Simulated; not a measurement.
Run report: C, geometry relaxation (part 1 of 2)

- system: C (4 atoms in the cell)
- method: DFT, PBE, dispersion d3bj, plane waves, PAW, no spin polarisation

The structure derives from an entry of the Crystallography Open Database.

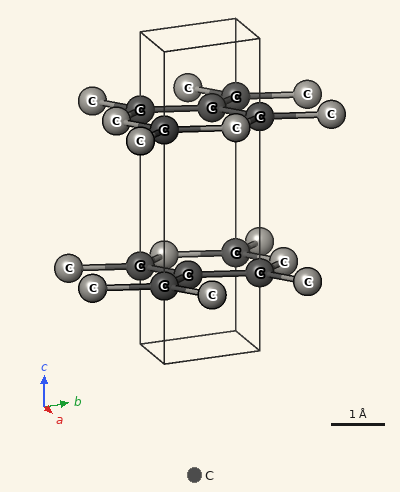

Figure 1. The input geometry (ball-and-stick view of the cell of the calculation, seen slightly off an axis; neighbours outside the cell are drawn fainter). An atom can appear more than once, as a periodic image.

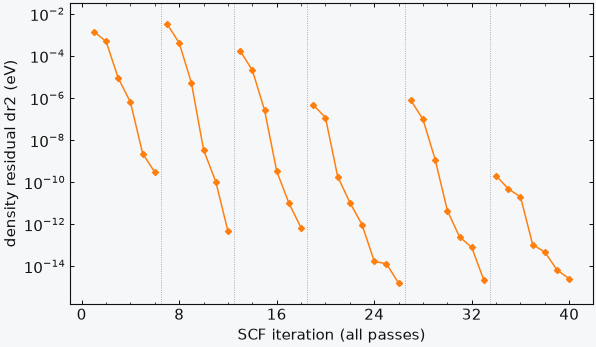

Figure 2. Convergence of the self-consistent field: density residual dr2 against the SCF iteration. The dotted lines part the SCF passes of the relaxation: geometry steps, rejected trials and re-solves on a re-selected basis. The 6 passes take 6 to 8 iterations each, 40 in all.

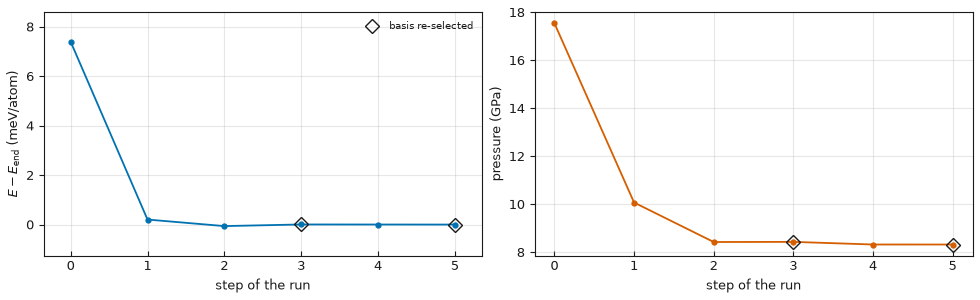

Figure 3. Progress of the relaxation, step by step (the first geometry is step 0 here and step 1 in the log).

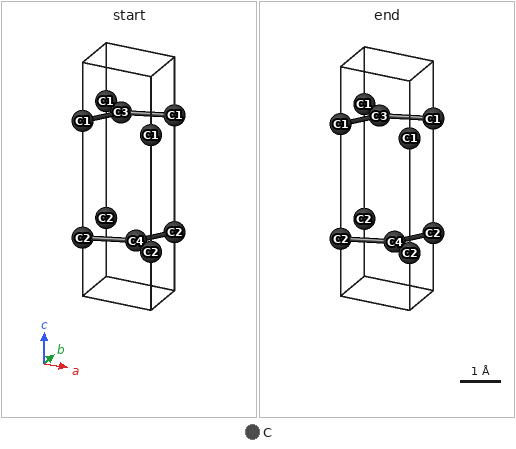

Figure 4. Before (left) and after (right) the relaxation, at one scale (ball-and-stick view of the cell of the calculation, seen slightly off an axis). Over 3 geometry steps the energy falls by 7.4 meV per atom. All forces vanish by symmetry, so only the cell relaxes. The pressure goes from 17.54 to 8.32 GPa. No atom moves by more than 0.005 Å relative to the cell. The drawn cell changes at constant volume: a = b 2.429 → 2.451 Å (+0.9 %), c 6.081 → 5.970 Å (−1.8 %). Distances before and after: C1–C3 1.402 → 1.415 Å. The space group stays P6_3/mmc (No. 194). The energy change given includes the shifts at the re-selections in mid-walk, which come without any move. A last SCF at the same geometry on a re-selected plane-wave basis shifts the energy by next to nothing (0.0 meV per atom). (Atoms are counted from 1 in the order of the input.)

These pictures come from the run below.

## Input file
```yaml
crystal:
  lattice:
    - [2.4286530581, 0.0, 0.0]
    - [-1.214326529, 2.1032752453, 0.0]
    - [0.0, 0.0, 6.0808866102]
  atoms:
    - { symbol: C, position: [0.0, 0.0, 0.75] }
    - { symbol: C, position: [0.0, 0.0, 0.25] }
    - { symbol: C, position: [0.3333333333, 0.6666666667, 0.75] }
    - { symbol: C, position: [0.6666666667, 0.3333333333, 0.25] }
basis:
  ecutwfc: 420
kpoints:
  mp_grid: { grid: [9, 9, 4] }
hamiltonian:
  xc: pbe
  dispersion: d3bj
scf:
  occupations: { method: fermi_dirac, width: 0.15 }
output:
  forces: true
  stress: true
  eigenvalues: true
relax:
  adjacent_minimum: "off"
  f_tol: 0.01
  max_steps: 30
  cell: { stress_tol: 0.1, fix: [volume] }
```

Launched with:
```bash
dft run input.yaml --threads 1 --pin off --max-ram 2560MiB --backend cpu --events-out ev --progress --plain --runs-dir out
```

## What the program printed
```
Engine: dft, x86_64-unknown-linux-gnu
Pseudopotentials: kind: paw
Pseudopotential: C, paw, valence charge 4, recommended cutoff 420 eV (normal), C.paw
Functional definition: PBE
  parameter kappa = 0.804
  parameter beta = 0.06672455060314922
  exchange = pbe_x(kappa = kappa, mu = beta*pi^2/3)
  correlation = pbe_c(beta = beta)
Crystal: 4 atoms, lattice volume = 31.062 Å³
Basis set: ecut = 420 eV, 579 PW (Γ), exchange–correlation on 36×36×90 points (8 copies of the dense FFT grid, shifted against one another)
Bands: 12, of which v1, the nominal top of the filled ones, is band 8 counted from 1 (7 counted from 0)
Symmetry: 24 space group operations
Space group: P63/mmc (ITA 194), of the structure as read, at distance tolerance 3.1e-5 Å
k-points: 36 of 324
Non-local potential: C, projectors of the file, l = 0: 2, l = 1: 2, l = 2: 1
PAW form: soft (Blöchl's): semilocal exchange-correlation on the pseudo side does not see the compensation charge
PAW one-centre angular grid: C, 110 points (default); XC on 64 Gauss nodes
Initial density: superposition of atomic densities (neutral atoms: chi_scale 0, normalization atom), corrected by the library's trained network
Initial wavefunctions: pseudopotential atomic-orbital guess
Functional: x = pbe(κ = 0.804, μ = 0.2195149727645171), c = pbe(β = 0.06672455060314922)
SCF iter   1: F=—  HF=-1004.212684 eV  |F-HF|=—  |Δ(HF+E_count)|=         —  Δρ=2.92e-3  dr2=1.42e-3  ethr=1.77e-3  ⟨swp⟩=4.8  Hψ=2262  notcnv=0
preconditioner: auto → none  [metal: Δε(μ)=0.026 eV  Ē_g=16.260 eV  σ=0.150 eV  W_gap=0.04  n_scr=4 (ndim 8)  ℏωp=26.7 eV  f_vac=0.000  D(μ)=0.21/eV (n_scr^D=2)  sad-step TF]
SCF iter   2: F=—  HF=-1004.214118 eV  |F-HF|=—  |Δ(HF+E_count)|=   1.43e-3  Δρ=1.66e-3  dr2=4.82e-4  ethr=8.87e-6  ⟨swp⟩=2.3  Hψ=987  notcnv=0
SCF iter   3: F=—  HF=-1004.214735 eV  |F-HF|=—  |Δ(HF+E_count)|=   6.17e-4  Δρ=2.31e-4  dr2=8.74e-6  ethr=3.01e-6  ⟨swp⟩=2.0  Hψ=715  notcnv=0
SCF iter   4: F=—  HF=-1004.214741 eV  |F-HF|=—  |Δ(HF+E_count)|=   5.70e-6  Δρ=7.99e-5  dr2=6.22e-7  ethr=5.46e-8  ⟨swp⟩=2.4  Hψ=721  notcnv=0
iter 5 did not close the SCF: its close was put off for the readings that it lacked (scf_convergence_deferred on its scf_iter line)
SCF iter   5: F=-1004.214742 eV  HF=-1004.214742 eV  |F-HF|=6.04e-9  |Δ(HF+E_count)|=   1.03e-6  Δρ=4.58e-6  dr2=2.26e-9  ethr=3.89e-9  ⟨swp⟩=2.0  Hψ=696  notcnv=0
SCF iter   6: F=-1004.214742 eV  HF=-1004.214742 eV  |F-HF|=7.64e-11  |Δ(HF+E_count)|=   6.19e-9  Δρ=1.64e-6  dr2=2.92e-10  ethr=1.41e-11  ⟨swp⟩=2.0  Hψ=1489  notcnv=0
SCF 1 converged in 6 iterations: F = -1004.214742 eV  dr2 = 2.92e-10
  greatest PAW one-centre occupation: 0.684 electrons in one spin orbital (limit 2), on the C atom at site 1 (counted from 0), in its partial waves of l = 0
relax step   1: F+E_penalty+E_count = -1004.21474211 eV  Δ(F+E_penalty+E_count) = +0.000e0 eV  max|allowed force component| = 3.701e-16 eV/Å  Δτ_max = 0.0000 Å  P = +17.539 GPa  Ω = 31.062 Å³  fix = [volume]  reactions: volume +17.539 GPa  (6 SCF iters, dr2 threshold 1.00e-7 eV, accepted)
Basis set: ecut = 420 eV, 591 PW (Γ), exchange–correlation on 36×36×90 points (8 copies of the dense FFT grid, shifted against one another)
Initial density: handed on by an earlier stage of this run
Initial wavefunctions: those handed on with the density
iter 1 solved again at ethr=2.29e-5 eV; its pass at ethr=3.10e-3 eV (dr2=3.66e-3 eV) is discarded
SCF iter   1: F=—  HF=-1004.244397 eV  |F-HF|=—  |Δ(HF+E_count)|=         —  Δρ=4.16e-3  dr2=3.33e-3  ethr=2.29e-5  ⟨swp⟩=2.0  Hψ=3436  notcnv=0
preconditioner: auto → none  [metal: Δε(μ)=0.015 eV  Ē_g=16.063 eV  σ=0.150 eV  W_gap=0.02  n_scr=4 (ndim 8)  ℏωp=26.7 eV  f_vac=0.000  D(μ)=0.21/eV (n_scr^D=2)]
SCF iter   2: F=—  HF=-1004.243515 eV  |F-HF|=—  |Δ(HF+E_count)|=   8.82e-4  Δρ=1.68e-3  dr2=4.07e-4  ethr=2.08e-5  ⟨swp⟩=2.8  Hψ=708  notcnv=0
SCF iter   3: F=—  HF=-1004.243494 eV  |F-HF|=—  |Δ(HF+E_count)|=   2.12e-5  Δρ=2.34e-4  dr2=5.20e-6  ethr=2.54e-6  ⟨swp⟩=2.4  Hψ=725  notcnv=0
SCF iter   4: F=—  HF=-1004.243501 eV  |F-HF|=—  |Δ(HF+E_count)|=   7.81e-6  Δρ=5.61e-6  dr2=3.36e-9  ethr=3.25e-8  ⟨swp⟩=2.6  Hψ=741  notcnv=0
iter 5 did not close the SCF: its close was put off for the readings that it lacked (scf_convergence_deferred on its scf_iter line)
SCF iter   5: F=-1004.243501 eV  HF=-1004.243501 eV  |F-HF|=9.79e-11  |Δ(HF+E_count)|=   4.06e-9  Δρ=8.66e-7  dr2=1.04e-10  ethr=2.10e-11  ⟨swp⟩=2.2  Hψ=749  notcnv=0
SCF iter   6: F=-1004.243501 eV  HF=-1004.243501 eV  |F-HF|=1.48e-12  |Δ(HF+E_count)|=  1.26e-10  Δρ=6.25e-8  dr2=4.54e-13  ethr=1.00e-12  ⟨swp⟩=1.0  Hψ=1269  notcnv=0
SCF 2 converged in 6 iterations: F = -1004.243501 eV  dr2 = 4.54e-13
  greatest PAW one-centre occupation: 0.679 electrons in one spin orbital (limit 2), on the C atom at site 1 (counted from 0), in its partial waves of l = 0
relax step   2: F+E_penalty+E_count = -1004.24350137 eV  Δ(F+E_penalty+E_count) = -2.876e-2 eV  max|allowed force component| = 6.291e-16 eV/Å  Δτ_max = 0.0000 Å  P = +10.070 GPa  Ω = 31.062 Å³  energy of the carried Pulay correction = +2.668e-4 eV  fix = [volume]  reactions: volume +10.070 GPa  (6 SCF iters, dr2 threshold 4.00e-7 eV, accepted)
Basis set: ecut = 420 eV, 589 PW (Γ), exchange–correlation on 36×36×90 points (8 copies of the dense FFT grid, shifted against one another)
iter 1 solved again at ethr=8.09e-7 eV; its pass at ethr=3.10e-3 eV (dr2=1.29e-4 eV) is discarded
SCF iter   1: F=—  HF=-1004.244602 eV  |F-HF|=—  |Δ(HF+E_count)|=         —  Δρ=9.39e-4  dr2=1.72e-4  ethr=8.09e-7  ⟨swp⟩=2.4  Hψ=3333  notcnv=0
preconditioner: auto → none  [metal: Δε(μ)=0.011 eV  Ē_g=16.038 eV  σ=0.150 eV  W_gap=0.02  n_scr=4 (ndim 8)  ℏωp=26.7 eV  f_vac=0.000  D(μ)=0.21/eV (n_scr^D=2)]
SCF iter   2: F=—  HF=-1004.244559 eV  |F-HF|=—  |Δ(HF+E_count)|=   4.31e-5  Δρ=3.77e-4  dr2=2.07e-5  ethr=8.09e-7  ⟨swp⟩=2.6  Hψ=715  notcnv=0
iter 3 did not close the SCF: its close was put off for the readings that it lacked (scf_convergence_deferred on its scf_iter line)
SCF iter   3: F=-1004.244558 eV  HF=-1004.244557 eV  |F-HF|=2.28e-7  |Δ(HF+E_count)|=   1.24e-6  Δρ=5.37e-5  dr2=2.64e-7  ethr=1.30e-7  ⟨swp⟩=2.4  Hψ=725  notcnv=0
iter 4 did not close the SCF: its close was put off for the readings that it lacked (scf_convergence_deferred on its scf_iter line)
SCF iter   4: F=-1004.244558 eV  HF=-1004.244558 eV  |F-HF|=2.74e-10  |Δ(HF+E_count)|=   2.36e-7  Δρ=1.46e-6  dr2=3.27e-10  ethr=1.65e-9  ⟨swp⟩=2.8  Hψ=741  notcnv=0
iter 5 did not close the SCF: its close was put off for the readings that it lacked (scf_convergence_deferred on its scf_iter line)
SCF iter   5: F=-1004.244558 eV  HF=-1004.244558 eV  |F-HF|=9.32e-12  |Δ(HF+E_count)|=  2.71e-10  Δρ=2.77e-7  dr2=9.91e-12  ethr=2.04e-12  ⟨swp⟩=2.0  Hψ=717  notcnv=0
SCF iter   6: F=-1004.244558 eV  HF=-1004.244558 eV  |F-HF|=1.14e-13  |Δ(HF+E_count)|=  1.27e-11  Δρ=5.45e-8  dr2=6.60e-13  ethr=1.00e-12  ⟨swp⟩=1.0  Hψ=1008  notcnv=0
SCF 3 converged in 6 iterations: F = -1004.244558 eV  dr2 = 6.60e-13
  greatest PAW one-centre occupation: 0.678 electrons in one spin orbital (limit 2), on the C atom at site 1 (counted from 0), in its partial waves of l = 0
relax step   3: F+E_penalty+E_count = -1004.24455759 eV  Δ(F+E_penalty+E_count) = -1.056e-3 eV  max|allowed force component| = 8.697e-16 eV/Å  Δτ_max = 0.0000 Å  P = +8.424 GPa  Ω = 31.062 Å³  energy of the carried Pulay correction = +3.267e-4 eV  fix = [volume]  reactions: volume +8.424 GPa  (6 SCF iters, dr2 threshold 4.00e-7 eV, accepted)
Basis set: ecut = 420 eV, 589 PW (Γ), exchange–correlation on 36×36×80 points (8 copies of the dense FFT grid, shifted against one another)
Initial wavefunctions: pseudopotential atomic-orbital guess (no wavefunctions were taken with the density)
iter 1 solved again at ethr=1.99e-7 eV; its pass at ethr=3.10e-3 eV (dr2=3.18e-5 eV) is discarded
SCF iter   1: F=—  HF=-1004.244229 eV  |F-HF|=—  |Δ(HF+E_count)|=         —  Δρ=1.15e-4  dr2=4.66e-7  ethr=1.99e-7  ⟨swp⟩=3.5  Hψ=3568  notcnv=0
preconditioner: auto → none  [metal: Δε(μ)=0.010 eV  Ē_g=16.042 eV  σ=0.150 eV  W_gap=0.02  n_scr=4 (ndim 8)  ℏωp=26.7 eV  f_vac=0.000  D(μ)=0.21/eV (n_scr^D=2)]
SCF iter   2: F=—  HF=-1004.244294 eV  |F-HF|=—  |Δ(HF+E_count)|=   6.55e-5  Δρ=5.82e-5  dr2=1.16e-7  ethr=2.92e-9  ⟨swp⟩=2.4  Hψ=716  notcnv=0
SCF iter   3: F=—  HF=-1004.244295 eV  |F-HF|=—  |Δ(HF+E_count)|=   1.04e-6  Δρ=1.96e-6  dr2=1.83e-10  ethr=7.24e-10  ⟨swp⟩=2.2  Hψ=722  notcnv=0
iter 4 did not close the SCF: its close was put off for the readings that it lacked (scf_convergence_deferred on its scf_iter line)
SCF iter   4: F=-1004.244295 eV  HF=-1004.244295 eV  |F-HF|=9.05e-11  |Δ(HF+E_count)|=   1.61e-9  Δρ=3.94e-7  dr2=1.06e-11  ethr=1.14e-12  ⟨swp⟩=2.4  Hψ=742  notcnv=0
iter 5 did not close the SCF: its close was put off for the readings that it lacked (scf_convergence_deferred on its scf_iter line)
SCF iter   5: F=-1004.244295 eV  HF=-1004.244295 eV  |F-HF|=7.96e-13  |Δ(HF+E_count)|=  9.66e-11  Δρ=6.05e-8  dr2=9.40e-13  ethr=1.00e-12  ⟨swp⟩=2.0  Hψ=481  notcnv=0
iter 6 did not close the SCF: its close was put off for the readings that it lacked (scf_convergence_deferred on its scf_iter line)
SCF iter   6: F=-1004.244295 eV  HF=-1004.244295 eV  |F-HF|=4.55e-13  |Δ(HF+E_count)|=  9.09e-13  Δρ=1.09e-8  dr2=1.70e-14  ethr=1.00e-12  ⟨swp⟩=1.0  Hψ=432  notcnv=0
iter 7 did not close the SCF: its close was put off for the readings that it lacked (scf_convergence_deferred on its scf_iter line)
SCF iter   7: F=-1004.244295 eV  HF=-1004.244295 eV  |F-HF|=2.27e-13  |Δ(HF+E_count)|=  2.27e-13  Δρ=8.14e-9  dr2=1.30e-14  ethr=1.00e-12  ⟨swp⟩=1.0  Hψ=432  notcnv=0
SCF iter   8: F=-1004.244295 eV  HF=-1004.244295 eV  |F-HF|=4.55e-13  |Δ(HF+E_count)|=  2.27e-13  Δρ=3.14e-9  dr2=1.56e-15  ethr=1.00e-12  ⟨swp⟩=1.7  Hψ=1113  notcnv=0
SCF 4 converged in 8 iterations: F = -1004.244295 eV  dr2 = 1.56e-15
```

Time and hardware: a run of the PBE+D3(BJ) fixed-volume relaxation behind this (4 atoms in its input) took 3.1 s of wall time on one thread of Intel Xeon 6975P-C (Granite Rapids), with a peak memory of 0.32 GiB. The host was shared, and the program was a development build.
